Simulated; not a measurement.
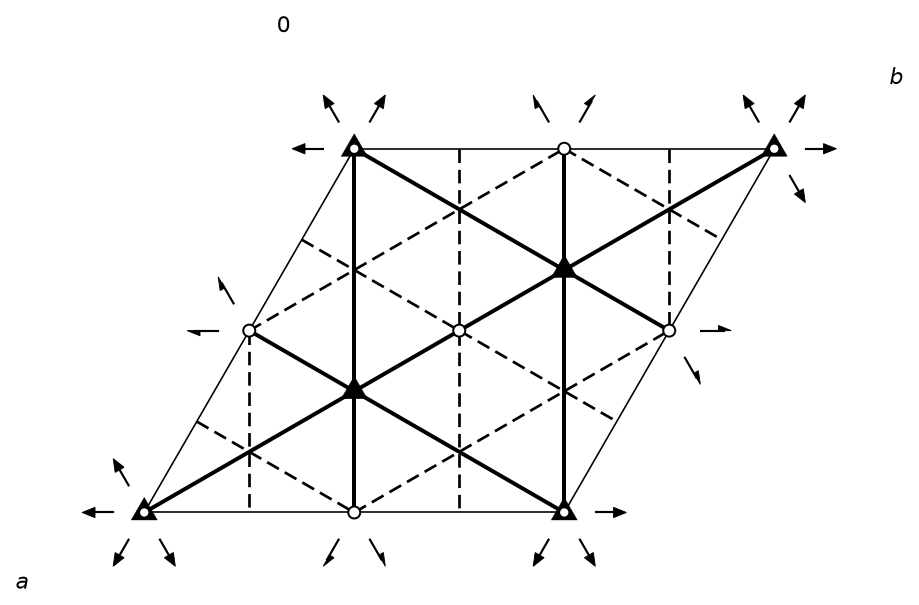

Symmetry elements of a space group, projected down c, computed from the operations of a computed or model structure of composition CoBr2.

Graphical symbols as in the International Tables (origin upper left, heights as fractions; handed screw axes are marked by their printed symbols).

Question: Give the Hermann–Mauguin symbol and number.

Answer: No. 164, P-3m1; primitive trigonal (hexagonal lattice), point group -3m, 12 general positions a cell.

Question: List the elements shown.

Answer: −3 axes along c at (0, 0); 3 axes along c at (1/3, 2/3), (2/3, 1/3); inversion centres at (0, 0), (0, 1/2), (1/2, 0), (1/2, 1/2); mirror planes holding c and [1 2 0] or [2 1 0] or [−1 1 0]; in-plane glide planes holding c and [1 2 0] or [2 1 0] or [−1 1 0]; 2 axes along [1 1 0] at height 0; 2 axes along a at height 0; 2 axes along b at height 0; 2₁ axes along [1 1 0] at height 0; 2₁ axes along a at height 0; 2₁ axes along b at height 0. Heights repeat every half period; positions are (a, b) fractions, modulo 1.

Question: Write the general positions (in any order).

Answer: x, y, z; −x, −y, −z; −y, x−y, z; y, −x+y, −z; −x+y, −x, z; x−y, x, −z; y, x, −z; −y, −x, z; x−y, −y, −z; −x+y, y, z; −x, −x+y, −z; x, x−y, z

A run of the PBEsol cell relaxation behind this (3 atoms in its input) took 4 min (wall time) on one thread (processor not recorded). The program was a development build.
